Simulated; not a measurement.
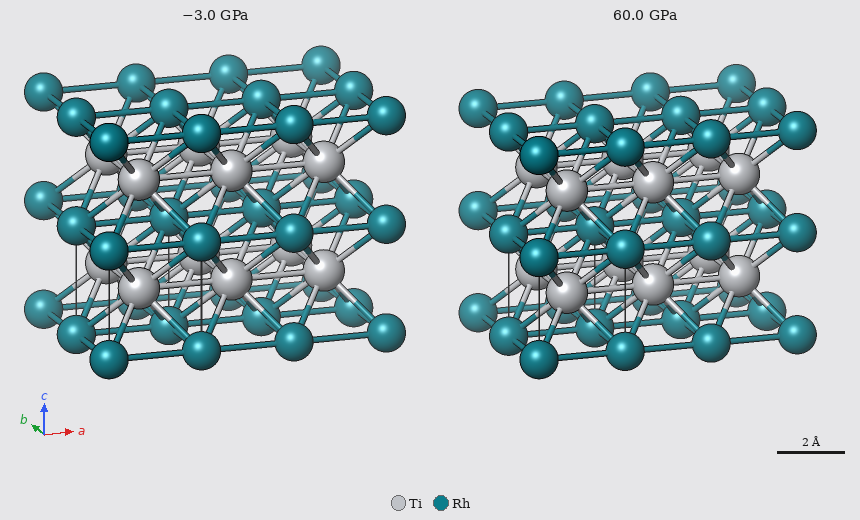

A crystal of TiRh (set up in P4/mmm), relaxed (cell and atoms) at several target pressures. The picture shows the first and the last member. The picture is a ball-and-stick view of the cell of the calculation, repeated 3 × 2 × 2 with one cell outlined, seen slightly off an axis.

Computed with an electronic-structure code: DFT PBEsol, scalar-relativistic, plane waves, PAW. Settings: plane-wave cutoff 420 eV; k-point mesh 14 × 14 × 12 at −3.0 to 30.0, 16 × 16 × 14 at 60.0 GPa; occupations gaussian; smearing width 0.1 eV; no spin polarisation; cell and atoms relaxed; force threshold 0.008 eV/Å.

| pressure (GPa) | volume (Å³/atom) | a (Å) | c (Å) |
| --- | --- | --- | --- |
| −3.0 | 14.650 | 2.941 | 3.387 |
| 0.0 | 14.430 | 2.926 | 3.370 |
| 3.0 | 14.235 | 2.913 | 3.355 |
| 8.0 | 13.930 | 2.892 | 3.331 |
| 15.0 | 13.558 | 2.866 | 3.301 |
| 30.0 | ? | ? | ? |
| 60.0 | 11.936 | 2.738 | 3.184 |

Estimate the missing row from the others, and compare with the calculation.

Answer. Murnaghan's form V = V₀(1 + B′P/B₀)^(−1/B′), with V₀ = 14.430 Å³ from the row at zero pressure, fits the other rows with B₀ = 211 GPa and B′ = 4.00 (largest miss 0.007 Å³). At 30.0 GPa it gives 14.430 × (1 + 4.00 × 30.0/211)^(−1/4.00) = 12.894 Å³ per atom. The calculation gives 12.901 Å³/atom (a = 2.819 Å, c = 3.247 Å). The estimate is 0.007 Å³/atom too low. From the first member to the last: Ti–Ti 3.387 → 3.184 Å, Ti–Ti 2.941 → 2.738 Å, Rh–Rh 2.941 → 2.738 Å.

The whole series:

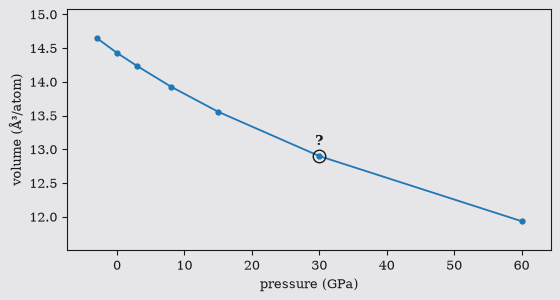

Each member starts from this one structure; whether another phase lies lower wasn't checked.

Cost: 7 of the runs behind this (inputs of 2 atoms) took 24 to 41 s of wall time each (median 25 s), on one thread of Arm Neoverse V2. Of these: PBEsol cell relaxation, 34 s. Launch command: `dft run input.yaml --threads 1 --pin off --max-ram 2560MiB --backend cpu --events-out ev --progress --plain --runs-dir out`. The hosts were shared with other jobs. The program was a development build.
